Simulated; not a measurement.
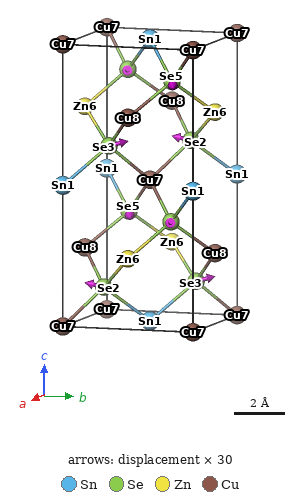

This is a relaxation of crystalline ZnCu2SnSe4 (set up in I-4). The starting structure is drawn; purple arrows show the displacements, magnified 30 times.

The picture is a ball-and-stick view of the conventional cell (2 times the calculation's cell), seen slightly off an axis. Lengths and directions refer to the drawn axes.

The run lets the atoms move in a fixed cell. The cell is held at a strain of −4.0 % (biaxial).

The calculation used Kohn-Sham DFT of a periodic cell, PBE, built-in PAW.

Input file:
```yaml
crystal:
  lattice:
    - [-2.77021152, 2.77021152, 5.739831]
    - [2.77021152, -2.77021152, 5.739831]
    - [2.77021152, 2.77021152, -5.739831]
  atoms:
    - { symbol: Sn, position: [0.5, 0.5, 0.0] }
    - { symbol: Se, position: [0.363466, 0.889713, 0.99322] }
    - { symbol: Se, position: [0.896493, 0.370246, 0.00678] }
    - { symbol: Se, position: [0.110287, 0.103507, 0.473753] }
    - { symbol: Se, position: [0.629754, 0.636534, 0.526247] }
    - { symbol: Zn, position: [0.75, 0.25, 0.5] }
    - { symbol: Cu, position: [0.0, 0.0, 0.0] }
    - { symbol: Cu, position: [0.25, 0.75, 0.5] }
hamiltonian:
  xc: pbe
  pseudopotentials: { kind: paw }
kpoints:
  mp_grid: { grid: [6, 6, 6] }
scf:
  occupations: { method: fermi_dirac, width: 0.05 }
output:
  forces: true
  stress: true
  eigenvalues: true
  write_density: true
  write_potential: true
  elf: true
  volumetric_format: npy
relax:
  f_tol: 0.01
  max_steps: 40
```

Run as
```bash
dft run input.yaml --threads 4 --pin off --max-ram 11264MiB --backend cpu --events-out ev --progress --plain --runs-dir out
```

**Describe the change and its energy.**

After 2 accepted moves (3 points after the start) the energy has fallen by 1.9 meV per atom. The largest force component goes from 0.25 to 0.0053 eV/Å. 1 step only repeated the SCF at the same geometry. The largest moves, 0.027 Å, are those of Se atoms. Zn and Sn and Cu stay in place. The cell stays as it was. Some distances before and after: Se–Sn 2.545 → 2.569 Å, Cu–Se 2.382 → 2.367 Å, Se–Zn 2.419 → 2.425 Å. The space group stays I-4 (No. 82).

Time and hardware: the PBE relaxation behind this (8 atoms in its input) took 62 s of wall time on 4 threads of AMD EPYC 7R43 (Zen 3), with a peak memory of 0.92 GiB. The host was shared, so the time is rough. The program was a development build.
